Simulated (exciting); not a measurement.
## A series of single points on Zr

System: Zr (P6₃/mmc, 2 atoms in the cell).
Method: Kohn-Sham DFT of a periodic cell, PBE, all-electron LAPW+lo, shipped species files, no spin polarisation (exciting sodium).

The 7 runs differ only in the geometry, by an even scaling of the cell at fixed fractional positions. The structure derives from an entry of the Crystallography Open Database.

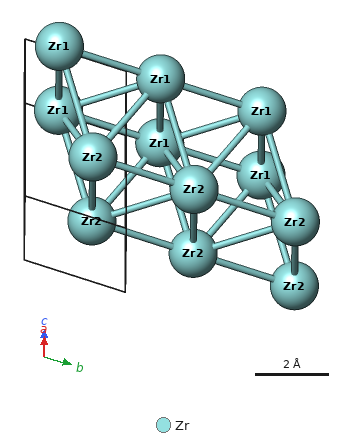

Figure 1. The structure of run 4 (ball-and-stick view of the cell of the calculation, repeated 2 × 3 × 1, seen at an oblique angle; atoms are numbered from 1 in the order of the input). An atom can appear more than once, as a periodic image.

**Input of run 4**
```
<input>
  <title>Zr</title>
  <structure speciespath="./" tshift="false">
    <crystal scale="1">
      <basevect>6.107594834790 0.000000000000 0.000000000000</basevect>
      <basevect>-3.053797417395 5.289332282892 0.000000000000</basevect>
      <basevect>0.000000000000 0.000000000000 9.726420363449</basevect>
    </crystal>
    <species speciesfile="Zr.xml" rmt="2.3">
      <atom coord="0.666666666700 0.333333333300 0.750000000000"/>
      <atom coord="0.333333333300 0.666666666700 0.250000000000"/>
    </species>
  </structure>
  <groundstate do="fromscratch" ngridk="9 9 5" rgkmax="9" gmaxvr="14" lmaxapw="10" lmaxmat="10" lmaxvr="8" xctype="GGA_PBE" stype="Fermi Dirac" swidth="0.00183747" nempty="18" ValenceRelativity="iora*" epsengy="1e-05" epspot="1e-05" maxscl="60" tforce="true" outputlevel="normal"/>
</input>
```

Command:
```bash
OMP_NUM_THREADS=1 exciting_smp
```

Run 3 has the same physical settings and fractional positions; its lattice vectors (Å) are:
```
   3.210308    0.000000    0.000000
  -1.605154    2.780208    0.000000
   0.000000    0.000000    5.112455
```

**Results, with one run withheld**

| run | volume per atom (Å³) | free energy per atom, from the lowest run given (meV) |
| --- | --- | --- |
| 1 | 21.884 | 31.97 |
| 2 | 22.350 | 14.91 |
| 3 | 22.815 | ? |
| 4 | 23.281 | 0.00 |
| 5 | 23.746 | 1.34 |
| 6 | 24.212 | 7.64 |
| 7 | 24.678 | 18.71 |

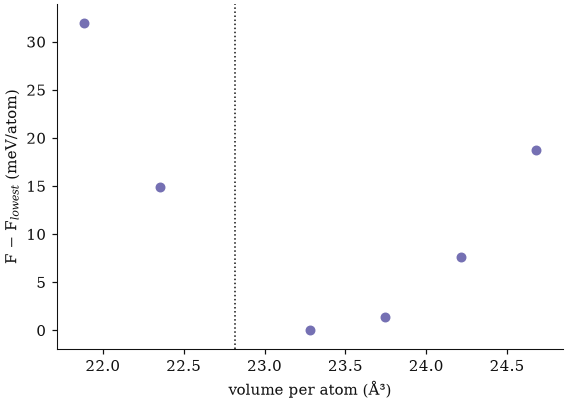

Figure 2. Free energy per atom of the runs given; the dotted line marks run 3.

What should run 3 give?

A cubic polynomial in V^(−2/3) (the Birch–Murnaghan form), fitted to the 6 runs given, misses them by at most 0.07 meV per atom. With x = V^(−2/3) − 0.12250 Å⁻², it reads F = −0.047616 + 600.63 x + 1.0363e+06 x² − 2.919e+06 x³ (meV per atom). At run 3 it gives 4.43 meV per atom, and the run itself gives 4.43. The fit has its minimum at 23.407 Å³ per atom, where V d²F/dV² gives 94.4 GPa. Cell shape and fractional positions are held, so this is the stiffness under even scaling; the relaxed bulk modulus wasn't computed.

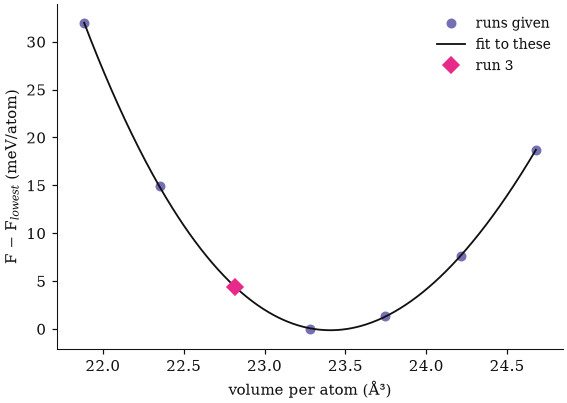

Figure 3. The fit and the withheld run.

**Some lines of the output (run 3)**
```
[...]
 Total energy                               :     -7198.43143481
 Fermi energy                               :         0.38140947
 DOS at Fermi energy (states/Ha/cell)       :        56.97419233
 Absolute change in total energy   (target) :  0.454085E-04  ( 0.100000E-04)
 Total energy                               :     -7198.43143800
 Fermi energy                               :         0.38140943
 DOS at Fermi energy (states/Ha/cell)       :        56.97415469
 Absolute change in total energy   (target) :  0.319237E-05  ( 0.100000E-04)
 Total energy                               :     -7198.43143486
 DOS at Fermi energy (states/Ha/cell)       :        56.97422079
 Absolute change in total energy   (target) :  0.314336E-05  ( 0.100000E-04)
 Total energy                               :     -7198.43143228
 Fermi energy                               :         0.38140944
 DOS at Fermi energy (states/Ha/cell)       :        56.97424332
```

Wall times with 2 atoms in the input: PBE equation of state (6 runs), 1.7 to 1.9 min each; PBE single point, 2.1 min. They ran on one thread of Arm Neoverse V1. The times give a sense of scale, and aren't a controlled comparison. The hosts were shared with other jobs, which can slow a run.
